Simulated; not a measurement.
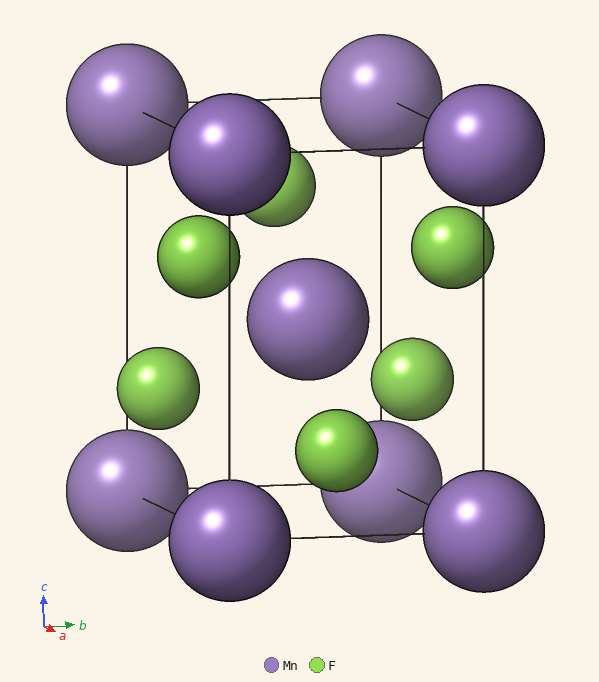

View slightly off an axis, drawn as a spheres-only model. The conventional unit cell is drawn as a box. Cell: a = 4.87 Å, b = 3.29 Å, c = 4.87 Å, α = 90.00°, β = 90.00°, γ = 90.00°.

The structure was taken from a structure as deposited in the Crystallography Open Database. The cell was then strained or its atoms displaced on purpose. The program was used for an electronic-structure calculation on it.

**Caption:**

The compound is MnF$_{2}$. It is primitive monoclinic, space group Pm (No. 6). With Z = 2, the cell contains 2 Mn, 4 F. The Mn atoms are each bonded to six F in a distorted octahedral arrangement at about 2.0 to 2.2 Å. Around each F lie three Mn at about 2.0 to 2.2 Å.

All computed values are from the program, DFT r2SCAN, scalar-relativistic, plane waves, PAW. Settings: plane waves up to 500 eV, k-points about 0.24 Å⁻¹ apart, Gaussian smearing of 0.05 eV, collinear spins.

**Which atoms carry magnetic moments in this run, and how do they order?**

The state reached is antiferromagnetic. Sizes: Mn 4.1 to 4.2 μB; net moment 0.0 μB in the run's cell of 6 atoms.

**Does it come out as a metal, or with a gap?**

A semiconductor at this level, with a gap of 2.98 eV on the k-mesh.

**Does this geometry sit at a stationary point of the energy?**

No. The largest force is 1.13 eV/Å, on Mn. The pressure is 0.3 GPa.

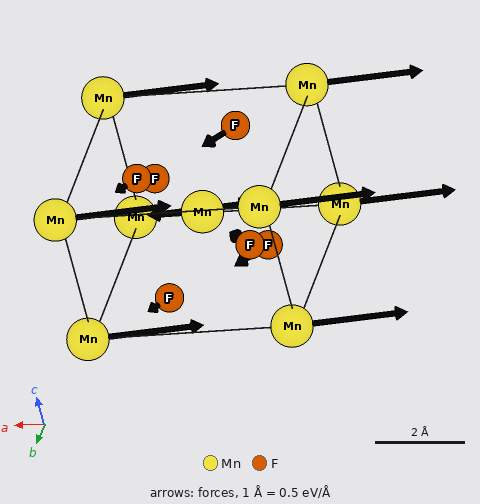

The forces as arrows. The run's cell of 6 atoms is drawn, so axes and origin can differ from the first picture.

Cost: the r2SCAN single point behind this (6 atoms in its input) took 36 s on 4 threads of Intel Xeon Platinum 8488C (Sapphire Rapids), with a peak memory of 0.98 GiB. Command: `dft run input.yaml --threads 4 --pin off --max-ram 7168MiB --backend cpu --events-out ev --progress --plain --runs-dir out`. The host was shared, and the program was a development build.
